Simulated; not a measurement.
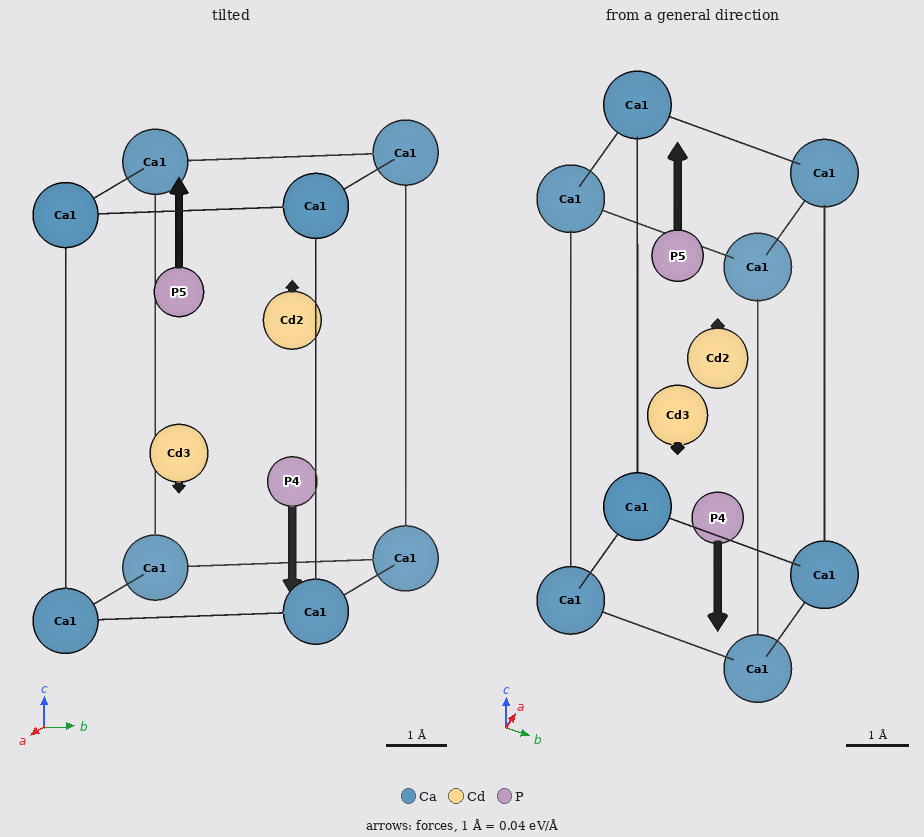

The crystal in a spheres-only representation, seen slightly off an axis and from a general direction. Lines trace the edges of the simulation cell. The arrows are the computed forces on the atoms.

System: CaCd2P2. Run with an electronic-structure code, DFT, dielectric-dependent PBE0 (fraction 1/eps_inf of PBE), plane waves, PAW and these settings: a kinetic-energy cutoff of 420 eV, 6×6×2 k-mesh, no spin polarisation.

Is the structure at rest?

No. The atoms still feel forces of up to about 0.064 eV/Å, above a usual threshold of 0.01 to 0.03 eV/Å.

Which atom is furthest from force balance?

P4 and P5, about 0.064 eV/Å.

The model was built from a structure as deposited in the Crystallography Open Database. Earlier steps of the study may have refined or changed the cell and positions. It went into a calculation with the program.

The run behind this (5 atoms in its input) took 6.1 min (wall time) on one NVIDIA H100 GPU, with 2 threads of AMD EPYC 7R13 (Zen 3). The host was shared, and the program was a development build.
